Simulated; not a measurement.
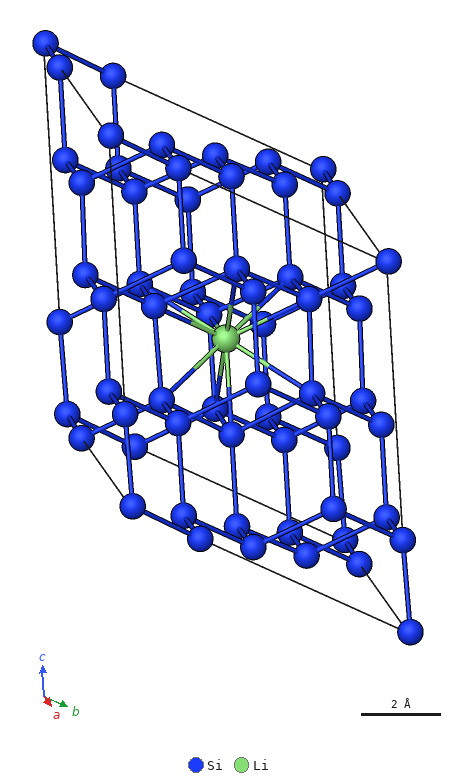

**Figure 1.** The structure as given in the input (ball-and-stick view of the cell of the calculation, seen slightly off an axis). Near neighbours in the crystal (not all of them lie inside the picture): Si has 4 Si at 2.35 to 2.36 Å; Si has 1 Li at 2.45 to 2.75 Å and 4 Si at 2.35 to 2.40 Å; Li has 10 Si at 2.45 to 2.75 Å.

Nudged elastic band of LiSi₃₂ (part 1 of 2)

The run: nudged elastic band of LiSi₃₂ (defect cell, 33 atoms in the cell). Method and program: DFT PBE, scalar-relativistic, plane waves, PAW, no spin polarisation.

The structure derives from a Materials Project entry. It belongs to a series of runs on one base structure; here: climbing-image band for the jump of Li by 2.37 A.

## What the program printed
```
Warning: neb: disabling space-group detection — the band's intermediate images generally break the endpoint symmetry, so no spatial operation reduces the k-mesh or symmetrises the density, except that a semilocal band can use its path's symmetry ahead of convergence; time reversal is kept, so that k and −k are solved as one point where they differ and the mesh holds both, and exact exchange and, on two spinor components, a DFT+U term hold to it where the run has them: on two components no moment then forms, and a state that bears one, which a typed moment (crystal.atoms[].spin; refused beside efield: under a hybrid functional) reaches, can lie lower, under hf by electronvolts; crystal.symmetry.detect: false (a key that needs symmetry detection or time reversal refuses this as the deck is read) with time_reversal: false beside it drops time reversal too
Engine: dft, x86_64-unknown-linux-gnu
Pseudopotentials: kind: paw
Pseudopotential: Si, paw, valence charge 4, recommended cutoff 420 eV (normal), Si.paw
Pseudopotential: Li, paw, valence charge 3, recommended cutoff 420 eV (normal), Li.paw
Functional definition: PBE
  parameter kappa = 0.804
  parameter beta = 0.06672455060314922
  exchange = pbe_x(kappa = kappa, mu = beta*pi^2/3)
  correlation = pbe_c(beta = beta)
parallel-image band execution: 4 concurrent image workers
NEB image 0
Crystal: 33 atoms, lattice volume = 654.703 Å³
Basis set: ecut = 420 eV, 12839 PW (Γ), exchange–correlation on 128×128×128 points (8 copies of the dense FFT grid, shifted against one another)
Bands: 99, of which v1, the nominal top of the filled ones, is band 66 counted from 1 (65 counted from 0)
Symmetry: 1 space group operations
k-points: 4 of 8 (time reversal used)
Non-local potential: Si, projectors of the file, l = 0: 2, l = 1: 2, l = 2: 2
Non-local potential: Li, projectors of the file, l = 0: 3, l = 1: 2, l = 2: 1
PAW form: soft (Blöchl's): semilocal exchange-correlation on the pseudo side does not see the compensation charge
PAW one-centre angular grid: Si, 110 points (default); XC on 64 Gauss nodes
PAW one-centre angular grid: Li, 110 points (default); XC on 64 Gauss nodes
Initial density: superposition of atomic densities (neutral atoms: chi_scale 0, normalization atom), corrected by the library's trained network
Initial wavefunctions: pseudopotential atomic-orbital guess
Functional: x = pbe(κ = 0.804, μ = 0.2195149727645171), c = pbe(β = 0.06672455060314922)
SCF iter   1: F=—  HF=-20550.366788 eV  |F-HF|=—  |Δ(HF+E_count)|=         —  Δρ=1.87e-3  dr2=2.61e-2  ethr=1.77e-3  ⟨swp⟩=7.8  Hψ=2102  notcnv=0  defer=10
preconditioner: auto → Resta (q_TF=auto, 2.087 Å⁻¹)  ε∞=5.4  [insulator: Δε(μ)=0.752 eV  Ē_g=7.863 eV  σ=0.020 eV  W_gap=0.67  n_scr=86 (ndim 8)  ℏωp=16.5 eV  f_vac=0.000  D(μ)=38.57/eV (n_scr^D=380)  ε∞_Penn≈5.4]
SCF iter   2: F=—  HF=-20550.367887 eV  |F-HF|=—  |Δ(HF+E_count)|=   1.10e-3  Δρ=9.97e-4  dr2=6.74e-3  ethr=1.99e-5  ⟨swp⟩=3.5  Hψ=623  notcnv=0  defer=68
SCF iter   3: F=—  HF=-20550.368431 eV  |F-HF|=—  |Δ(HF+E_count)|=   5.44e-4  Δρ=1.60e-4  dr2=2.80e-4  ethr=5.15e-6  ⟨swp⟩=2.0  Hψ=426  notcnv=0  defer=68
SCF iter   4: F=—  HF=-20550.368516 eV  |F-HF|=—  |Δ(HF+E_count)|=   8.49e-5  Δρ=4.69e-5  dr2=2.42e-5  ethr=2.14e-7  ⟨swp⟩=2.0  Hψ=498  notcnv=0  defer=68
SCF iter   5: F=—  HF=-20550.368272 eV  |F-HF|=—  |Δ(HF+E_count)|=   2.44e-4  Δρ=1.78e-5  dr2=2.53e-6  ethr=1.85e-8  ⟨swp⟩=2.0  Hψ=474  notcnv=0  defer=68
SCF iter   6: F=—  HF=-20550.368276 eV  |F-HF|=—  |Δ(HF+E_count)|=   3.24e-6  Δρ=4.84e-6  dr2=1.78e-7  ethr=1.93e-9  ⟨swp⟩=2.0  Hψ=556  notcnv=0  defer=68
SCF iter   7: F=-20550.368276 eV  HF=-20550.368276 eV  |F-HF|=1.46e-9  |Δ(HF+E_count)|=   2.48e-7  Δρ=1.02e-6  dr2=1.33e-8  ethr=7.63e-11  ⟨swp⟩=4.0  Hψ=1178  notcnv=0
SCF 1 converged in 7 iterations: F = -20550.368276 eV  dr2 = 1.33e-8
  greatest PAW one-centre occupation: 1.000 electrons in one spin orbital (limit 2), on the Li atom at site 32 (counted from 0), in its partial waves of l = 0
NSCF: frozen V_eff on 4 k-points
NEB image 6
SCF iter   1: F=—  HF=-20550.366809 eV  |F-HF|=—  |Δ(HF+E_count)|=         —  Δρ=1.87e-3  dr2=2.61e-2  ethr=1.77e-3  ⟨swp⟩=7.8  Hψ=2092  notcnv=0  defer=10
SCF iter   2: F=—  HF=-20550.367889 eV  |F-HF|=—  |Δ(HF+E_count)|=   1.08e-3  Δρ=9.97e-4  dr2=6.74e-3  ethr=1.99e-5  ⟨swp⟩=3.5  Hψ=622  notcnv=0  defer=57
SCF iter   3: F=—  HF=-20550.368420 eV  |F-HF|=—  |Δ(HF+E_count)|=   5.31e-4  Δρ=1.61e-4  dr2=2.78e-4  ethr=5.14e-6  ⟨swp⟩=2.0  Hψ=426  notcnv=0  defer=57
SCF iter   4: F=—  HF=-20550.368497 eV  |F-HF|=—  |Δ(HF+E_count)|=   7.72e-5  Δρ=4.64e-5  dr2=2.24e-5  ethr=2.12e-7  ⟨swp⟩=2.0  Hψ=498  notcnv=0  defer=57
SCF iter   5: F=—  HF=-20550.368272 eV  |F-HF|=—  |Δ(HF+E_count)|=   2.25e-4  Δρ=1.73e-5  dr2=2.51e-6  ethr=1.71e-8  ⟨swp⟩=2.0  Hψ=480  notcnv=0  defer=57
SCF iter   6: F=—  HF=-20550.368276 eV  |F-HF|=—  |Δ(HF+E_count)|=   3.06e-6  Δρ=5.10e-6  dr2=1.94e-7  ethr=1.91e-9  ⟨swp⟩=2.0  Hψ=556  notcnv=0  defer=57
SCF iter   7: F=-20550.368276 eV  HF=-20550.368276 eV  |F-HF|=2.76e-10  |Δ(HF+E_count)|=   2.76e-7  Δρ=1.11e-6  dr2=1.42e-8  ethr=7.63e-11  ⟨swp⟩=4.0  Hψ=1178  notcnv=0
SCF 2 converged in 7 iterations: F = -20550.368276 eV  dr2 = 1.42e-8
[... from here on the iterations of each SCF are left out, up to the last one ...]
NSCF: frozen V_eff on 4 k-points
NEB end point (image 0): max|allowed force component| = 4.728e-3 eV/Å (the criterion of neb.relax_end_points is 1.000e-2)
NEB end point (image 6): max|allowed force component| = 4.728e-3 eV/Å (the criterion of neb.relax_end_points is 1.000e-2)
NEB image 1
preconditioner: auto → Resta (q_TF=auto, 2.087 Å⁻¹)  ε∞=5.4  [insulator: Δε(μ)=0.669 eV  Ē_g=7.864 eV  σ=0.020 eV  W_gap=0.67  n_scr=86 (ndim 8)  ℏωp=16.5 eV  f_vac=0.000  D(μ)=38.57/eV (n_scr^D=380)  ε∞_Penn≈5.4]
SCF 3 converged in 7 iterations: F = -20550.167874 eV  dr2 = 1.01e-8
NEB image 2
preconditioner: auto → Resta (q_TF=auto, 2.087 Å⁻¹)  ε∞=5.4  [insulator: Δε(μ)=0.571 eV  Ē_g=7.863 eV  σ=0.020 eV  W_gap=0.67  n_scr=86 (ndim 8)  ℏωp=16.5 eV  f_vac=0.000  D(μ)=38.57/eV (n_scr^D=380)  ε∞_Penn≈5.4]
SCF 4 converged in 7 iterations: F = -20549.824365 eV  dr2 = 3.01e-9
NEB image 3
preconditioner: auto → Resta (q_TF=auto, 2.087 Å⁻¹)  ε∞=5.4  [insulator: Δε(μ)=0.522 eV  Ē_g=7.863 eV  σ=0.020 eV  W_gap=0.67  n_scr=86 (ndim 8)  ℏωp=16.5 eV  f_vac=0.000  D(μ)=38.57/eV (n_scr^D=380)  ε∞_Penn≈5.4]
SCF 5 converged in 7 iterations: F = -20549.660831 eV  dr2 = 2.82e-9
NEB image 4
SCF 6 converged in 7 iterations: F = -20549.824365 eV  dr2 = 2.98e-9
NEB image 5
SCF 7 converged in 7 iterations: F = -20550.167874 eV  dr2 = 9.37e-9
NEB iter   1: max|band force component| = 7.521e-1 eV/Å  barrier→ = 0.7074 eV  barrier← = 0.7074 eV  Δτ_max = 0.0384 Å  (49 SCF iters)
NEB image 1
Initial density: handed on by an earlier stage of this run
Initial wavefunctions: those handed on with the density
preconditioner: auto → Resta (q_TF=auto, 2.087 Å⁻¹)  ε∞=5.4  [insulator: Δε(μ)=0.688 eV  Ē_g=7.866 eV  σ=0.020 eV  W_gap=0.67  n_scr=86 (ndim 8)  ℏωp=16.5 eV  f_vac=0.000  D(μ)=38.57/eV (n_scr^D=380)  ε∞_Penn≈5.4]
SCF 8 converged in 6 iterations: F = -20550.207431 eV  dr2 = 1.06e-8
NEB image 2
preconditioner: auto → Resta (q_TF=auto, 2.087 Å⁻¹)  ε∞=5.4  [insulator: Δε(μ)=0.619 eV  Ē_g=7.865 eV  σ=0.020 eV  W_gap=0.67  n_scr=86 (ndim 8)  ℏωp=16.5 eV  f_vac=0.000  D(μ)=38.57/eV (n_scr^D=380)  ε∞_Penn≈5.4]
SCF 9 converged in 6 iterations: F = -20549.913867 eV  dr2 = 3.06e-8
NEB image 3
preconditioner: auto → Resta (q_TF=auto, 2.087 Å⁻¹)  ε∞=5.4  [insulator: Δε(μ)=0.589 eV  Ē_g=7.864 eV  σ=0.020 eV  W_gap=0.67  n_scr=86 (ndim 8)  ℏωp=16.5 eV  f_vac=0.000  D(μ)=38.57/eV (n_scr^D=380)  ε∞_Penn≈5.4]
SCF 10 converged in 6 iterations: F = -20549.773931 eV  dr2 = 4.12e-8
NEB image 4
SCF 11 converged in 6 iterations: F = -20549.913867 eV  dr2 = 3.05e-8
NEB image 5
SCF 12 converged in 6 iterations: F = -20550.207431 eV  dr2 = 1.05e-8
NEB iter   2: max|band force component| = 2.490e-1 eV/Å  barrier→ = 0.5943 eV  barrier← = 0.5943 eV  CI = image 3  Δτ_max = 0.0169 Å  (30 SCF iters)
NEB image 1
preconditioner: auto → Resta (q_TF=auto, 2.087 Å⁻¹)  ε∞=5.4  [insulator: Δε(μ)=0.687 eV  Ē_g=7.865 eV  σ=0.020 eV  W_gap=0.67  n_scr=86 (ndim 8)  ℏωp=16.5 eV  f_vac=0.000  D(μ)=38.57/eV (n_scr^D=380)  ε∞_Penn≈5.4]
SCF 13 converged in 5 iterations: F = -20550.209820 eV  dr2 = 1.05e-8
NEB image 2
preconditioner: auto → Resta (q_TF=auto, 2.087 Å⁻¹)  ε∞=5.4  [insulator: Δε(μ)=0.618 eV  Ē_g=7.863 eV  σ=0.020 eV  W_gap=0.67  n_scr=86 (ndim 8)  ℏωp=16.5 eV  f_vac=0.000  D(μ)=38.57/eV (n_scr^D=380)  ε∞_Penn≈5.4]
SCF 14 converged in 5 iterations: F = -20549.923340 eV  dr2 = 3.47e-8
NEB image 3
preconditioner: auto → Resta (q_TF=auto, 2.087 Å⁻¹)  ε∞=5.4  [insulator: Δε(μ)=0.589 eV  Ē_g=7.862 eV  σ=0.020 eV  W_gap=0.67  n_scr=86 (ndim 8)  ℏωp=16.5 eV  f_vac=0.000  D(μ)=38.57/eV (n_scr^D=380)  ε∞_Penn≈5.4]
SCF 15 converged in 5 iterations: F = -20549.787532 eV  dr2 = 4.90e-8
NEB image 4
SCF 16 converged in 5 iterations: F = -20549.923340 eV  dr2 = 3.47e-8
NEB image 5
iter 1 solved again at ethr=8.42e-7 eV; its pass at ethr=3.10e-3 eV (dr2=1.10e-3 eV) is discarded
SCF iter   1: F=—  HF=-20550.210335 eV  |F-HF|=—  |Δ(HF+E_count)|=         —  Δρ=3.40e-4  dr2=1.30e-3  ethr=8.42e-7  ⟨swp⟩=5.8  Hψ=1491  notcnv=0  defer=3
SCF iter   2: F=—  HF=-20550.210110 eV  |F-HF|=—  |Δ(HF+E_count)|=   2.25e-4  Δρ=1.65e-4  dr2=1.87e-4  ethr=8.42e-7  ⟨swp⟩=3.8  Hψ=599  notcnv=0
SCF iter   3: F=—  HF=-20550.210087 eV  |F-HF|=—  |Δ(HF+E_count)|=   2.31e-5  Δρ=3.79e-5  dr2=6.62e-6  ethr=1.43e-7  ⟨swp⟩=2.0  Hψ=498  notcnv=0
SCF iter   4: F=—  HF=-20550.209820 eV  |F-HF|=—  |Δ(HF+E_count)|=   2.68e-4  Δρ=5.23e-6  dr2=2.49e-7  ethr=5.06e-9  ⟨swp⟩=2.8  Hψ=699  notcnv=0
SCF iter   5: F=-20550.209820 eV  HF=-20550.209820 eV  |F-HF|=3.05e-9  |Δ(HF+E_count)|=   5.89e-8  Δρ=9.98e-7  dr2=1.04e-8  ethr=7.63e-11  ⟨swp⟩=4.0  Hψ=1160  notcnv=0
SCF 17 converged in 5 iterations: F = -20550.209820 eV  dr2 = 1.04e-8
NEB image 1
NSCF: frozen V_eff on 4 k-points
NEB image 2
NSCF: frozen V_eff on 4 k-points
NEB image 4
NSCF: frozen V_eff on 4 k-points
NEB image 5
NSCF: frozen V_eff on 4 k-points
NEB image 3
NSCF: frozen V_eff on 4 k-points
the band table was solved once a step of the walk had ended and its energy, with any forces and stress, was formed, with the checks that follow a solve (1989 applications of the Hamiltonian). They found nothing against the state; the energy, forces and stress were not computed again (output.eigenvalues in the input reference)
NEB iter   3: max|band force component| = 1.458e-2 eV/Å  barrier→ = 0.5807 eV  barrier← = 0.5807 eV  CI = image 3  Δτ_max = 0.0000 Å  (25 SCF iters)
```

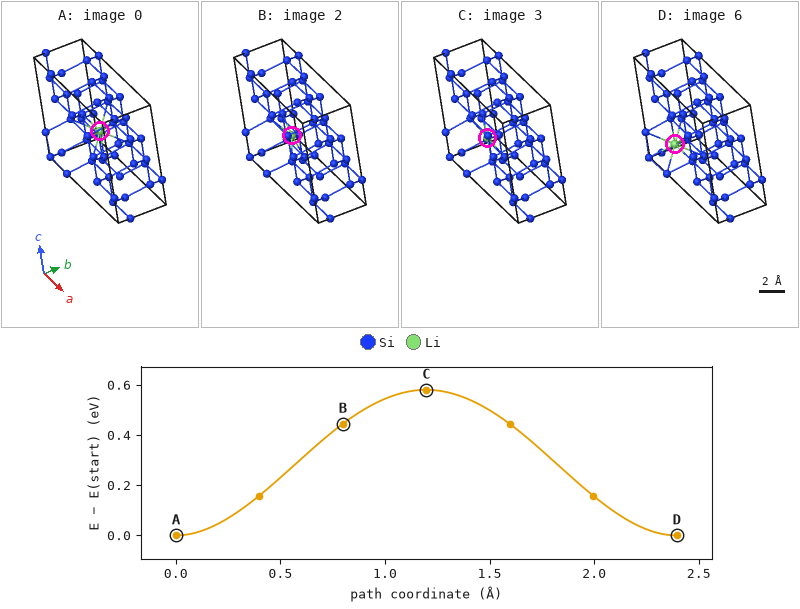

**Figure 2.** Images of the last band (counted from 0; ball-and-stick, simulation cell, seen slightly off an axis), with the moving atom and its periodic copies ringed, above the energy along the path; the line is a cubic interpolation that uses the forces. The highest image is number 3, 0.581 eV above the start and 0.581 eV above the end (the climbing image); start and end have the same energy. The path is 2.39 Å long, and Li33 moves most (2.37 Å). The band converged in 3 iterations.

```
SCF converged after 5 iterations
Free energy (F): -20549.787532 eV
Harris-Foulkes:  -20549.787532 eV  (|F-HF|=1.44e-8)
Internal energy: -20549.779819 eV  (E = F + TS)
E sigma→0 (E₀):  -20549.783675 eV
Entropy (-TS):   -0.007713 eV (-0.234 meV/atom)
Fermi energy:    6.682635 eV
--- Per-component energies (eV) ---
  E_band       = 62.862562
  E_kinetic    = 1310.735081
  E_local      = -1018.275638  (includes V_loc(G=0)·N_el)
  E_nonlocal   = 795.988545
  E_hartree    = 287.094681
  E_xc         = -1775.651386
  E_vxc        = -1508.282050  (∫ρ·V_xc dr)
  E_paw        = -16429.621098  (= ΣΔE_a)
  E_vpaw       = -91.492844  (= ΣTr[D̂ρ^β])
  E_aug_tail   = 0.000227  (compensation charges beyond the density's cutoff)
  E_ewald      = -3720.050230
  E_smearing   = -0.007713  (= −TS)
  E_closure    = -0.000000  (closes the sum)
  Σ components = -20549.787532   (vs F -20549.787532, Δ=0.00e0)
--- Forces (eV/Å), atoms counted from 1 ---
  atom   1  Si     0.00439476     0.00254149    -0.00316479
  atom   2  Si     0.00443316    -0.00306040     0.00259411
  atom   3  Si     0.00832262     0.00803298    -0.01326378
  atom   4  Si    -0.00409709    -0.00416776    -0.00223397
  atom   5  Si     0.00847143    -0.01311383     0.00813940
  atom   6  Si    -0.00469325     0.00324241     0.00344310
  atom   7  Si    -0.00406141    -0.00226500    -0.00410949
  atom   8  Si     0.00250197     0.00440704    -0.00315468
  atom   9  Si    -0.01267868     0.00823230     0.00823634
  atom  10  Si     0.00309621    -0.00482914     0.00333455
  atom  11  Si     0.00316238     0.00319895    -0.00506512
  atom  12  Si    -0.00063294    -0.00074461    -0.00076973
  atom  13  Si     0.00252320    -0.00304764     0.00447679
  atom  14  Si    -0.00303654     0.00444437     0.00270824
  atom  15  Si    -0.00213523    -0.00417646    -0.00416099
  atom  16  Si    -0.00303832     0.00267793     0.00447392
  atom  17  Si    -0.00447535     0.00304587    -0.00252259
  atom  18  Si    -0.00447419    -0.00267646     0.00303703
  atom  19  Si    -0.00813949     0.01311381    -0.00847019
  atom  20  Si     0.00315386    -0.00440610    -0.00250254
  atom  21  Si    -0.00823568    -0.00823156     0.01267837
  atom  22  Si     0.00076963     0.00074341     0.00063384
  atom  23  Si     0.00316618    -0.00254159    -0.00439568
  atom  24  Si    -0.00333430     0.00482889    -0.00309750
  atom  25  Si     0.00223333     0.00416805     0.00409713
  atom  26  Si    -0.00270879    -0.00444498     0.00303695
  atom  27  Si    -0.00259499     0.00306243    -0.00443394
  atom  28  Si     0.00506346    -0.00319876    -0.00316156
  atom  29  Si    -0.00344218    -0.00324369     0.00469485
  atom  30  Si     0.00416145     0.00417663     0.00213496
  atom  31  Si     0.01326414    -0.00803420    -0.00832261
  atom  32  Si     0.00410932     0.00226609     0.00406067
  atom  33  Li    -0.00104861    -0.00000019     0.00104916
  max |Σ_I F_I| component: 2.66e-7 eV/Å
--- Band table (eV) ---
  k-point 0: bands = ["-40.1177", "-4.9692", "-4.9692", "-4.9466", "-4.9200", "-3.1499", "-3.1499", "-3.1152", "-3.1151", "-3.1076", "-3.0759", "-3.0759", "-3.0550", "-3.0521", "-3.0521", "-3.0353", "-2.9928", "-0.3248", "-0.3061", "-0.3061", "-0.2754", "-0.2753", "-0.2574", "-0.2385", "-0.2385", "-0.2262", "-0.2118", "-0.2118", "-0.2021", "2.1416", "2.1775", "2.1775", "2.1964", "2.5428", "2.5478", "2.5478", "2.5938", "2.6032", "2.6032", "2.6201", "2.6201", "2.6298", "2.6302", "2.6303", "2.6326", "3.7554", "3.7554", "3.9004", "3.9004", "3.9154", "3.9154", "3.9317", "3.9317", "3.9333", "3.9472", "3.9478", "3.9996", "5.2726", "5.2726", "5.3237", "5.3237", "5.3326", "5.3465", "5.3465", "5.3765", "7.2590", "7.4943", "7.4943", "7.5428", "7.5428", "7.5934", "7.6180", "7.6180", "7.6265", "7.6443", "7.6443", "7.7549", "7.9651", "7.9651", "8.0234", "8.0560", "9.3299", "9.3299", "9.5558", "9.5558", "9.5667", "9.5689", "9.5910", "9.5910", "10.0918", "10.4111", "10.4111", "10.4389", "10.4389", "10.4468", "10.5012", "10.5012", "10.5489", "10.5489"]
  k-point 1: bands = ["-40.1177", "-5.4648", "-4.4745", "-4.4325", "-4.4250", "-4.4064", "-3.6426", "-3.6292", "-3.6154", "-3.5818", "-3.3846", "-2.7284", "-2.7014", "-2.6730", "-2.6683", "-1.6281", "-1.6028", "-1.6004", "-1.5948", "-0.4900", "-0.4756", "-0.4340", "-0.4217", "-0.2483", "-0.2254", "-0.2097", "-0.2054", "0.3517", "1.7630", "1.7785", "1.8011", "1.8192", "1.9243", "1.9258", "1.9540", "1.9587", "2.6529", "2.7273", "2.7305", "2.7508", "3.2981", "3.3901", "3.4277", "3.4305", "3.4866", "3.4965", "3.5437", "3.5475", "3.5550", "3.5752", "3.6364", "3.6434", "3.6664", "3.6798", "4.6224", "4.6321", "4.6813", "4.6973", "4.7206", "4.8002", "4.8055", "4.8403", "4.8663", "5.2825", "5.2928", "6.6765", "7.5729", "7.8944", "7.9655", "8.0153", "8.0532", "8.0770", "8.3261", "8.3340", "8.3580", "8.3743", "8.4013", "8.4827", "8.5093", "8.5096", "8.8301", "8.8766", "8.9459", "8.9605", "9.5012", "9.5759", "9.5929", "9.6673", "9.6934", "9.7545", "9.7838", "9.7989", "9.9030", "9.9043", "9.9177", "9.9259", "9.9550", "9.9677", "10.1501"]
  k-point 2: bands = ["-40.1177", "-5.4648", "-4.4745", "-4.4325", "-4.4250", "-4.4064", "-3.6426", "-3.6292", "-3.6154", "-3.5818", "-3.3846", "-2.7284", "-2.7014", "-2.6730", "-2.6683", "-1.6281", "-1.6028", "-1.6004", "-1.5948", "-0.4900", "-0.4756", "-0.4340", "-0.4217", "-0.2483", "-0.2254", "-0.2097", "-0.2054", "0.3517", "1.7630", "1.7785", "1.8011", "1.8192", "1.9243", "1.9258", "1.9540", "1.9587", "2.6529", "2.7273", "2.7305", "2.7508", "3.2981", "3.3901", "3.4277", "3.4305", "3.4866", "3.4965", "3.5437", "3.5475", "3.5550", "3.5752", "3.6364", "3.6434", "3.6664", "3.6798", "4.6224", "4.6321", "4.6813", "4.6973", "4.7206", "4.8002", "4.8055", "4.8403", "4.8663", "5.2825", "5.2928", "6.6765", "7.5729", "7.8944", "7.9656", "8.0153", "8.0532", "8.0770", "8.3261", "8.3340", "8.3580", "8.3743", "8.4013", "8.4827", "8.5093", "8.5096", "8.8301", "8.8766", "8.9459", "8.9605", "9.5012", "9.5758", "9.5929", "9.6673", "9.6934", "9.7545", "9.7838", "9.7989", "9.9030", "9.9043", "9.9177", "9.9259", "9.9550", "9.9677", "10.1501"]
```

Run time: a run of the PBE path search behind this (33 atoms in its input) took 88 s (wall time) on 4 threads of Intel Xeon 6975P-C (Granite Rapids), with a peak memory of 2.8 GiB. The command was `dft run input.yaml --threads 4 --pin off --max-ram 8192MiB --backend cpu --events-out ev --progress --plain --runs-dir out`. The host was shared with other jobs. The program was a development build.
